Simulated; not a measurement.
System: a slab cut from GaP (slab content Ga₄P₄), space group F-43m (No. 216).

The given structure:
```xyz
2
Lattice="0.0000 2.7525 2.7525 2.7525 0.0000 2.7525 2.7525 2.7525 0.0000" Properties=species:S:1:pos:R:3 pbc="T T T"
Ga    0.0000    0.0000    0.0000
P     4.1288    4.1288    4.1288
```

Method: spacing and rumpling of the atomic planes of a slab cut from the relaxed bulk cell along the Miller plane (conventional indices), bottom to top, after all atoms relax, plane waves with PAW datasets, Γ-centred k mesh. Level: PBE, no spin polarisation.

```tsv
setting	value
space group in which the indices count	216
Miller index h	1
Miller index k	1
Miller index l	1
top plane	Ga
bottom plane	P
planes	8
surface cell	(1, 1)
slab thickness as cut	10.33 Å
vacuum	15 Å
surface area	13.12 Å²
surface a	3.893 Å
surface b	3.893 Å
surface angle	120 °
slab atoms	8
wave cutoff	420 eV
k mesh	9×9×1
occupations	Gaussian
smearing width	0.05 eV
boundary	dipole corrected
```

What does the calculation give for the spacing change of each pair of planes? The cases: 1–2; 2–3; 3–4; 4–5; 5–6; 6–7; 7–8.

The least value, −0.095 Å, is that of 1–2 and 7–8, and the largest, 0.120 Å, that of 2–3.

```tsv
pair of planes	spacing change (Å)	spacing to next (Å)	content of the two planes
1–2	-0.095	0.700	P and Ga
2–3	0.120	2.504	Ga and P
3–4	-0.060	0.734	P and Ga
4–5	0.080	2.464	Ga and P
5–6	-0.050	0.744	P and Ga
6–7	0.106	2.490	Ga and P
7–8	-0.095	0.700	P and Ga
```

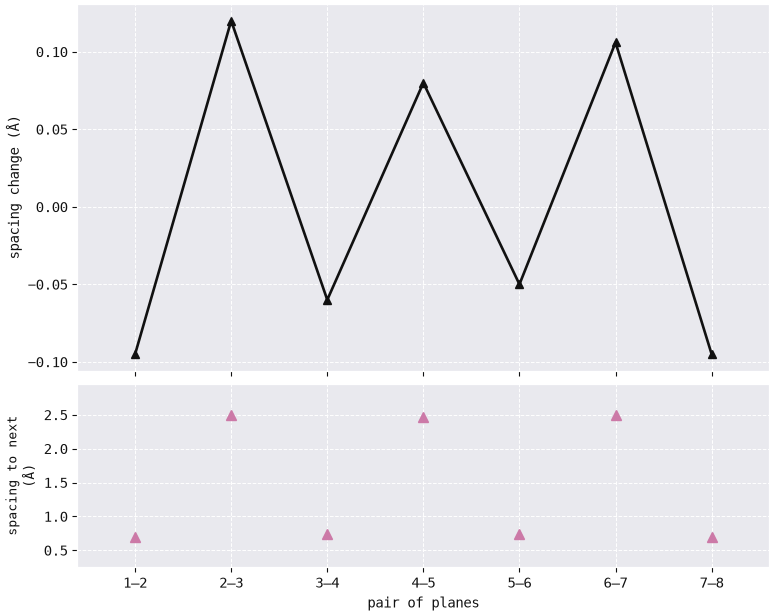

Note: polar or open-shell cut of an insulator, not reconstructed.

Wall time of the runs, where recorded: PBE cell relaxation (2 atoms), 6.5 s on one thread of Arm Neoverse V2; PBE single point (8 atoms), 31 s on one thread of Arm Neoverse V1; PBE relaxation (8 atoms), 2.7 min on one thread of Arm Neoverse V1. Launch command: `dft run input.yaml --threads 1 --pin off --max-ram 2560MiB --backend cpu --events-out ev --progress --plain --runs-dir out`. The times give a sense of scale, and aren't a controlled comparison. The hosts were shared, and the program was a development build.
